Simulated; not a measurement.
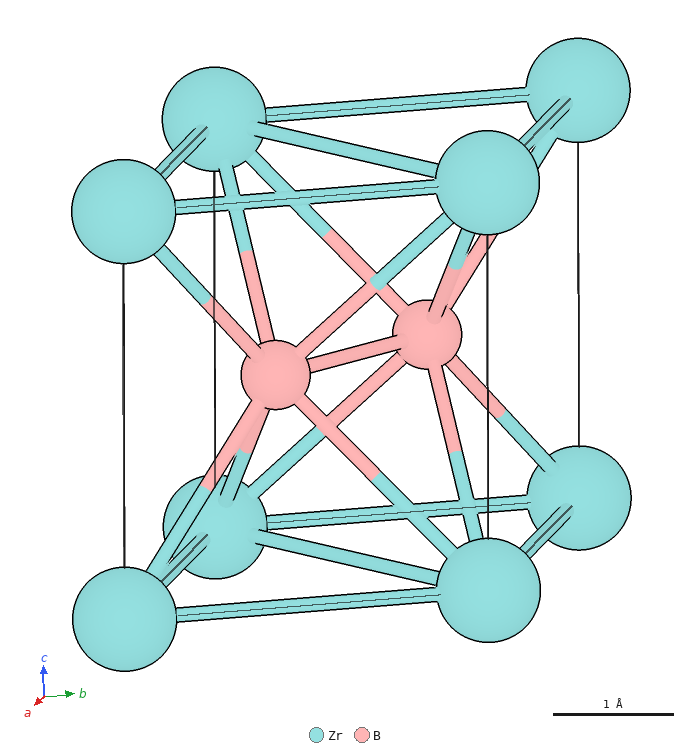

Crystal structure, ball-and-stick style, seen slightly off an axis. The wireframe shows the unit cell.

The lattice constants are a = 3.165 Å, b = 3.151 Å, c = 3.520 Å, α = 89.79°, β = 89.43°, γ = 119.57°.

Sticks mark B–B up to 1.95 Å, B–Zr up to 3.18 Å, Zr–Zr up to 3.22 Å (cut-off distances).

> Work out the formula from the picture.

ZrB2. The cell holds 1 Zr, 2 B, counting shared atoms by their share.

> What structure would it have without the distortion?

Strictly the space group is P-1 (No. 2, within 0.01 Å). It is a distorted form of a primitive hexagonal structure, space group P6/mmm (No. 191) within 0.25 Å: AlB₂ type.

The structure comes from a structure as deposited in the Crystallography Open Database. The cell was then strained or its atoms displaced on purpose. The program was used for an electronic-structure calculation on it.

At this level of theory the run's own cell isn't at rest (stretched, at -7 GPa), so its distances can differ from those at equilibrium, the more so the softer the solid.

Cost: the run behind this (3 atoms in its input) took 68 s of wall time on one thread of Arm Neoverse V2, with a peak memory of 1.3 GiB. The command was `dft run input.yaml --threads 1 --pin off --max-ram 4096MiB --backend cpu --events-out ev --progress --plain --runs-dir out`. The host was shared, and the program was a development build.
